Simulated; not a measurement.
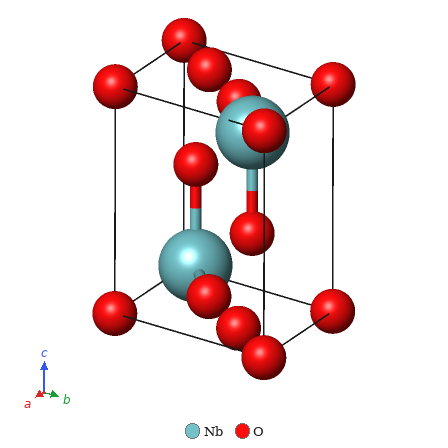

System: Nb₂O₅, space group C2/m (No. 12). The picture shows the cell.

Starting cell:
```yaml
crystal:
  lattice:
    - [6.44747, -1.91193, 0.00769]
    - [6.44747, 1.91193, 0.00769]
    - [-0.05359, 0.00000, 3.98238]
  atoms:
    - { symbol: Nb, position: [0.85365, 0.85365, 0.93349] }
    - { symbol: Nb, position: [0.14635, 0.14635, 0.06651] }
    - { symbol: O, position: [0.85121, 0.85121, 0.48794] }
    - { symbol: O, position: [0.14879, 0.14879, 0.51206] }
    - { symbol: O, position: [0.00000, 0.00000, 0.00000] }
    - { symbol: O, position: [0.68479, 0.68479, 0.00397] }
    - { symbol: O, position: [0.31521, 0.31521, 0.99603] }
```

How it was computed, with an electronic-structure code: energy, stress and cell of a relaxed crystal along a series of strains, atoms and what the cell freedom names relaxed within the symmetry; plane waves with PAW datasets, Γ-centred k mesh; energies extrapolated to zero smearing. Level: r2SCAN, no spin polarisation.

- wave cutoff: 500 eV
- k mesh: 6×6×6
- occupations: Gaussian
- smearing width: 0.02 eV
- strain kind: biaxial in the ab plane
- cell freedom: length and tilt of c free

What does the calculation give for the energy change, band gap, volume change and c/a against strain? The strain takes the values −3.0, −1.5, 0.0, 1.5, 3.0 %.

The energy rises on both sides of the starting structure, which is therefore the lowest of these points. The energy change is 30.72 meV/atom at strain −3.0 % and 32.42 meV/atom at 3.0 %; the lowest computed point is at strain 0.0 % (0.00 meV/atom). The band gap stays open and runs from 2.940 eV at strain −3.0 % to 2.417 eV at 3.0 %. The volume change rises from −3.26 % at strain −3.0 % to 4.47 % at 3.0 %.

```json
{"strain (%)": "-3.0", "energy change (meV/atom)": "30.72", "band gap (eV)": "2.940", "volume change (%)": "-3.26", "c/a": "0.6278"}
{"strain (%)": "-1.5", "energy change (meV/atom)": "7.96", "band gap (eV)": "2.906", "volume change (%)": "-1.84", "c/a": "0.6083"}
{"strain (%)": "0.0", "energy change (meV/atom)": "0.00", "band gap (eV)": "2.735", "volume change (%)": "0.00", "c/a": "0.5922"}
{"strain (%)": "1.5", "energy change (meV/atom)": "8.16", "band gap (eV)": "2.568", "volume change (%)": "2.12", "c/a": "0.5784"}
{"strain (%)": "3.0", "energy change (meV/atom)": "32.42", "band gap (eV)": "2.417", "volume change (%)": "4.47", "c/a": "0.5662"}
```

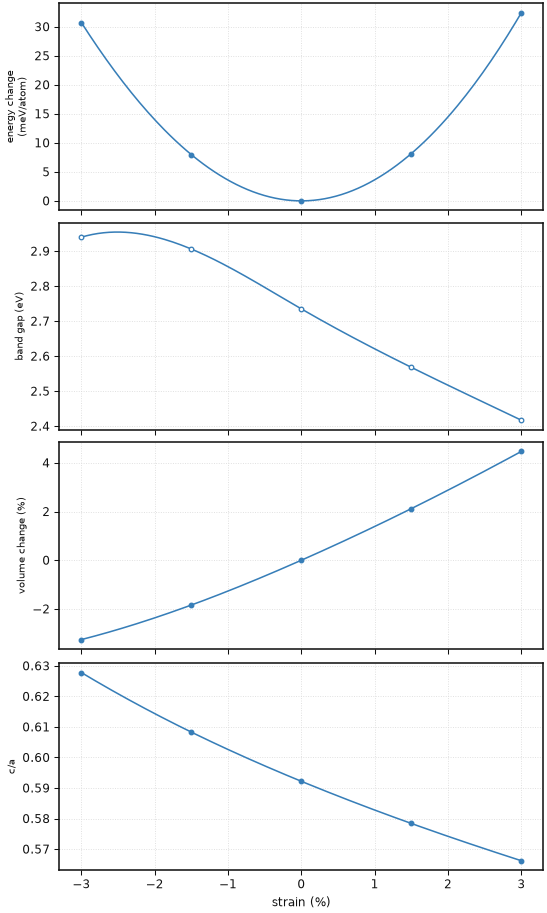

Wall times with 7 atoms in the input: r2SCAN single point, 14 s on 2 threads of Arm Neoverse V2; r2SCAN cell relaxation (4 runs), 91 s to 2.2 min each on 2 threads of Intel Xeon at 2.7 GHz. Launch command: `dft run input.yaml --threads 2 --pin off --max-ram 5120MiB --backend cpu --events-out ev --progress --plain --runs-dir out`. This isn't a like-for-like benchmark. The hosts were shared, so the times are rough. The program was a development build.
